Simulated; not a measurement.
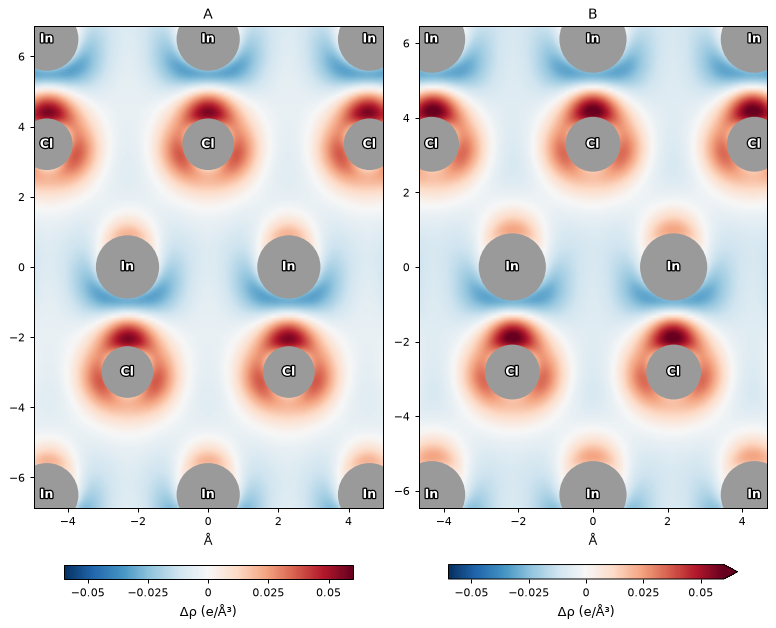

InCl: deformation density on the (001) plane of the conventional cell at two volumes, with the same fractional coordinates and one colour scale. Grey discs cover the cores.

Space group Cmcm. The cell comes from a database of computed structures, not from a measurement.

All numbers below come from DFT PBE, scalar-relativistic, plane waves, PAW.

> How do the two volumes compare, and how does the bonding charge respond?

A is the larger cell: A has 120 % of the volume of B.
- From B to A, Cl–In goes from 2.82 to 3.00 Å, and Δρ at its midpoint from +0.02 to +0.015 e/Å³.
- The pressure is 1.1 GPa in B and −2.1 GPa in A.
- Bader charges in B: In +0.72 and Cl −0.72 e; in A: In +0.74 and Cl −0.74 e.
- The rearranged charge is 0.16 e an atom in B and 0.18 e in A.
- The scaled cell isn't relaxed: forces reach 0.4 eV/Å.

Run times: 33 s (base cell) and 32 s (scaled cell), on 1 thread of Arm Neoverse V2, with other jobs on the host.
